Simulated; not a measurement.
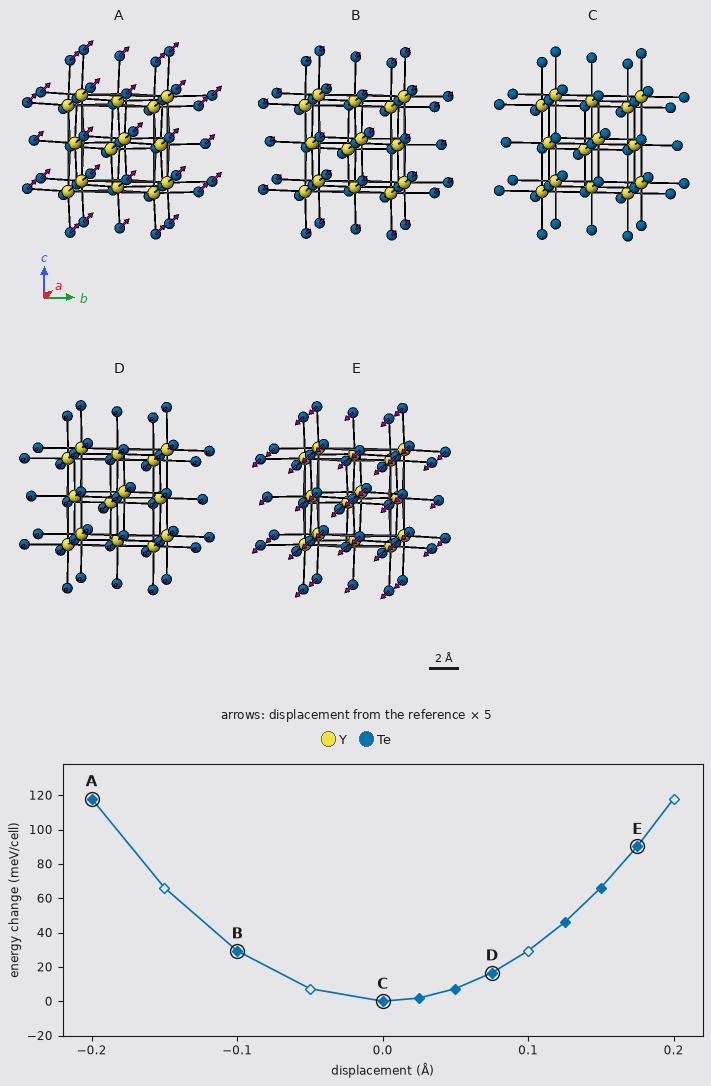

Energy scan for a crystal of YTe (Fm-3m), in which the whole Te sublattice is shifted rigidly, towards the nearest copy of atom 2 (Te) at 4.310 Å, all else fixed. The lettered frames are marked on the plot. Hollow markers are points alike by symmetry, not computed again. Style: ball-and-stick. Shown: the conventional cell (4 times the calculation's cell), along the a axis, with a slight tilt. Purple arrows: displacements from the reference. Lengths and directions refer to the drawn axes.

Computed with DFT PBEsol, scalar-relativistic, plane waves, PAW. (plane-wave cutoff 420 eV; k-point mesh 14 × 14 × 14; occupations gaussian; smearing width 0.15 eV; no spin polarisation). Energies (free energies at the smearing named) are counted from the cell as listed in its source, which wasn't relaxed.

Read off the main features of the energy profile.

Of the computed points the lowest is at the displacement 0.00 Å, 0.0 meV/cell. At the ends of the scan the energy is 118.0 meV/cell (−0.20 Å) and 118.0 meV/cell (0.20 Å). A fit over the points gives a curvature at zero of about 5.9 eV/Å² per cell. The well is symmetric. At the highest point the shortest interatomic distance is 2.91 Å, against 3.05 Å in the reference. The distortion takes the space group from Fm-3m to Imm2.

Run times: 9 of the runs behind this (PBEsol single point; inputs of 2 atoms) needed 5.9 to 90 s of wall time each (median 59 s), on one thread of Arm Neoverse N1 or Arm Neoverse V2. Launch command: `dft run input.yaml --threads 1 --pin off --max-ram 2560MiB --backend cpu --events-out ev --progress --plain --runs-dir out`. The hosts were shared, and the program was a development build.
